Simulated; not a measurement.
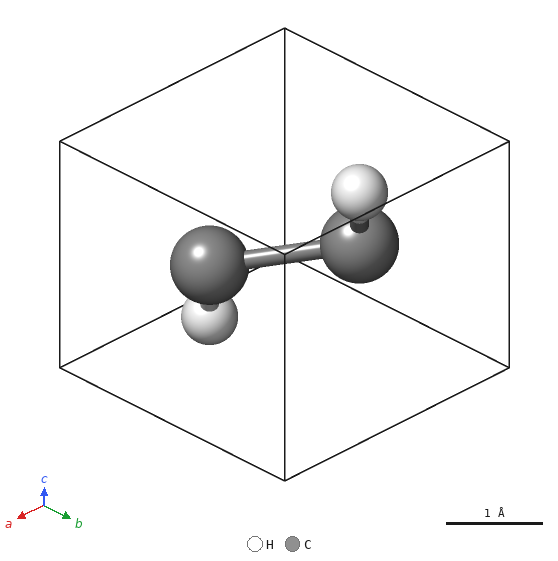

The crystal in a ball-and-stick representation, seen along [111]. Thin lines show the conventional unit cell, with boundary atoms drawn in all their periodic places.

The box has a = 2.73 Å, b = 2.73 Å, c = 4.87 Å, α = 90.00°, β = 90.00°, γ = 120.00°.

Question: What is the chemical formula?

Answer: HC. The cell holds 2 H, 2 C, counting shared atoms by their share.

Question: Give the coordination environment of H.

Answer: Each H has one C at about 1.1 Å.

Question: What is the topology of the bonding, in broad terms?

Answer: The contacts within bonding distance build HC layers parallel to (001).

Provenance: a structure listed in the Materials Project. The cell was then strained or its atoms displaced on purpose. It was run through an electronic-structure code as a DFT input.

At this level of theory the cell isn't at rest (stretched, at -21 GPa and forces up to 0.6 eV/Å), so its distances can differ from those at equilibrium, the more so the softer the solid.

The PBEsol single point behind this (4 atoms in its input) took 0.96 s of wall time on one thread (processor not recorded). The program was a development build.
